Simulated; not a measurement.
A series of calculations on CuPd

### Relaxation

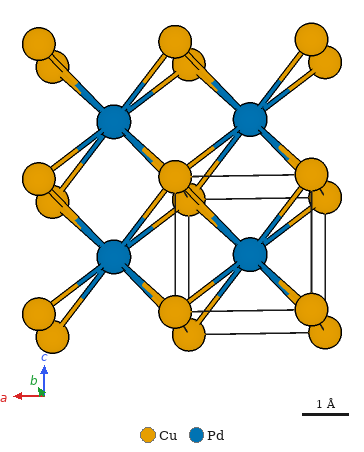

Crystalline CuPd (set up in Pm-3m), before the relaxation. Style: ball-and-stick. Shown: the cell of the calculation, repeated 2 × 1 × 2 with one cell outlined, from a free direction.

These are results of an electronic-structure code, DFT PBEsol, scalar-relativistic, plane waves, PAW, not measurements.

Input
```yaml
crystal:
  lattice:
    - [2.988, 0.0, 0.0]
    - [0.0, 2.988, 0.0]
    - [0.0, 0.0, 2.988]
  atoms:
    - { symbol: Cu, position: [0.0, 0.0, 0.0] }
    - { symbol: Pd, position: [0.5, 0.5, 0.5] }
basis:
  ecutwfc: 420
kpoints:
  mp_grid: { grid: [14, 14, 14] }
hamiltonian:
  xc: pbesol
scf:
  occupations: { method: gaussian, width: 0.1 }
output:
  forces: true
  stress: true
  eigenvalues: true
  write_density: true
  write_potential: true
  elf: true
  volumetric_format: npy
relax:
  adjacent_minimum: "off"
  f_tol: 0.005
  max_steps: 80
  cell: { stress_tol: 0.05 }
```

Command:
```bash
dft run input.yaml --threads 1 --pin off --max-ram 2560MiB --backend cpu --events-out ev --progress --plain --runs-dir out
```

> Where does the relaxation end?

Over 1 accepted move (2 points after the start) the energy falls by 5.1 meV per atom. All forces vanish by symmetry, so only the cell relaxes. Pressure: −4.57 GPa at the start and 0.03 GPa at the end. At 1 point the geometry stayed and the basis and grid were re-selected for the new cell (energy shift of 0.2 meV per atom at most each time). The atoms keep their places relative to the cell (all moves are under 0.005 Å). Cell: a = b = c 2.988 → 2.961 Å (−0.9 %). Volume −2.6 %. Some distances before and after: Cu1–Pd2 2.588 → 2.565 Å. The space group stays Pm-3m (No. 221). Cost: 12 s on 1 thread of Arm Neoverse V2 (shared host), peak memory 0.35 GiB.

The end point in the same view:

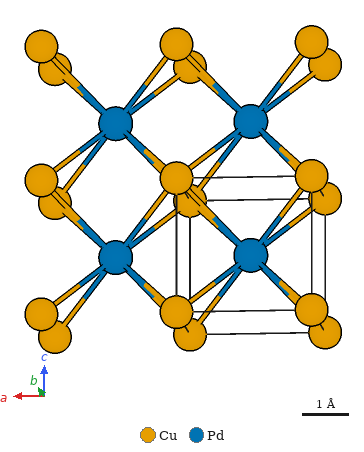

### Relaxation

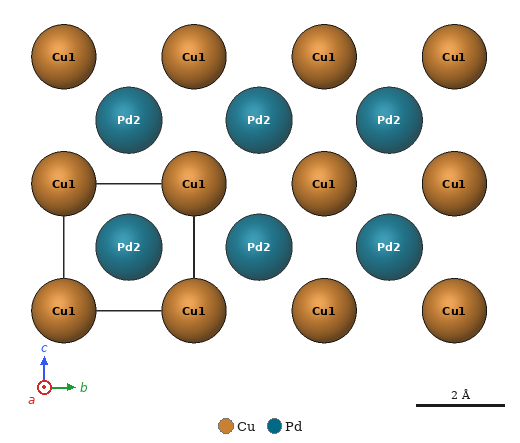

This is the input geometry for a relaxation of crystalline CuPd (set up in P4/mmm). The picture is a spheres-only view of the cell of the calculation, repeated 1 × 3 × 2 with one cell outlined, seen along the a axis.

Case: uniaxial strain along c of -2.0 %; a, b and atoms relaxed.

Theory: DFT PBEsol, scalar-relativistic, plane waves, PAW.

Input file:
```yaml
crystal:
  lattice:
    - [2.9762767845, 0.0, 0.0]
    - [0.0, 2.9762767845, 0.0]
    - [0.0, 0.0, 2.9022400485]
  atoms:
    - { symbol: Cu, position: [0.0, 0.0, 0.0] }
    - { symbol: Pd, position: [0.5, 0.5, 0.5] }
basis:
  ecutwfc: 420
kpoints:
  mp_grid: { grid: [18, 18, 18] }
hamiltonian:
  xc: pbesol
scf:
  occupations: { method: gaussian, width: 0.1 }
output:
  forces: true
  stress: true
  eigenvalues: true
relax:
  adjacent_minimum: "off"
  f_tol: 0.008
  max_steps: 40
  cell: { stress_tol: 0.015, fix: [c, angles] }
```

Run as
```bash
dft run input.yaml --threads 1 --pin off --max-ram 2560MiB --backend cpu --events-out ev --progress --plain --runs-dir out
```

**Where does the relaxation end?**

Over 2 accepted moves (3 points after the start) the energy falls by 0.6 meV per atom. All forces vanish by symmetry, so only the cell relaxes. The pressure goes from 2.02 to 0.38 GPa. The SCF was repeated once at an unchanged geometry on a basis and grid sized afresh for the cell, which shifted the energy by 0.1 meV per atom at most. No atom moves by more than 0.005 Å relative to the cell. The drawn cell changes as follows: a = b 2.976 → 2.989 Å (+0.4 %), c unchanged at 2.902 Å; the volume changes by +0.9 %. Among the contacts that change: Cu1–Cu1 2.976 → 2.989 Å, Pd2–Pd2 2.976 → 2.989 Å, Cu1–Pd2 2.556 → 2.564 Å. Cost: 68 s on 1 thread of Arm Neoverse V2, on a shared host, peak memory 0.54 GiB.

### Series

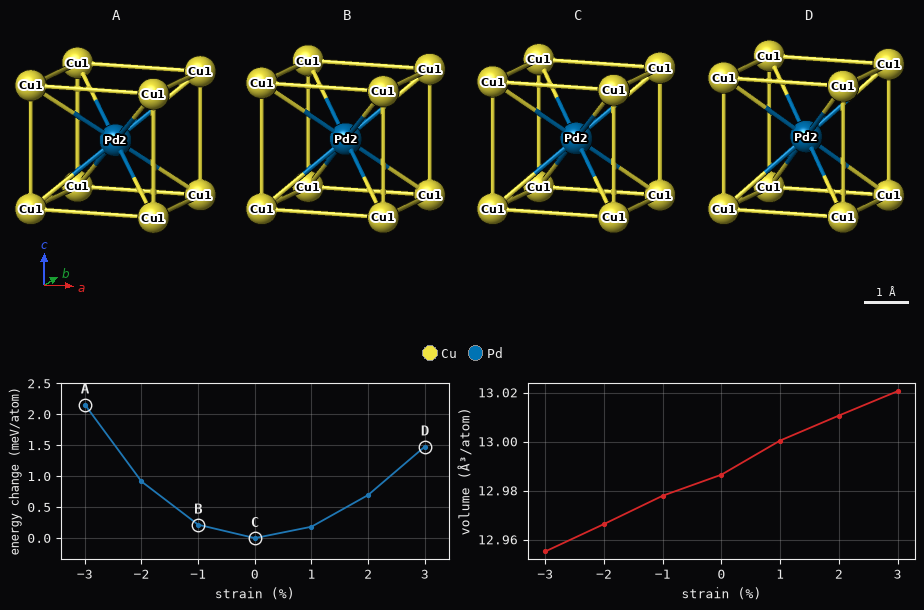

Members of a series of calculations on solid CuPd (set up in Pm-3m), marked on the first curve. The picture is a ball-and-stick view of the cell of the calculation, seen slightly off an axis.

Theory: DFT PBEsol, scalar-relativistic, plane waves, PAW. (plane-wave cutoff 420 eV; k-point mesh 18 × 18 × 18; occupations gaussian; smearing width 0.1 eV; no spin polarisation)

**Which kind of strain is it, and how does the structure respond?**

Uniaxial strain along c; a, b and atoms relaxed. A (strain −3.0 %): energy change 2.2 meV/atom, volume 12.96 Å³ per atom. B (strain −1.0 %): energy change 0.2 meV/atom, volume 12.98 Å³ per atom. C (strain 0.0 %): energy change 0.0 meV/atom, volume 12.99 Å³ per atom. D (strain 3.0 %): energy change 1.5 meV/atom, volume 13.02 Å³ per atom. The rest compares A with D. Cell: a = b 3.003 → 2.922 Å (−2.7 %), c 2.873 → 3.050 Å (+6.2 %). Volume +0.5 %. Near-neighbour distances before and after: Cu–Cu 2.873 → 3.050 Å, Pd–Pd 2.873 → 3.050 Å, Cu–Cu 3.003 → 2.922 Å.
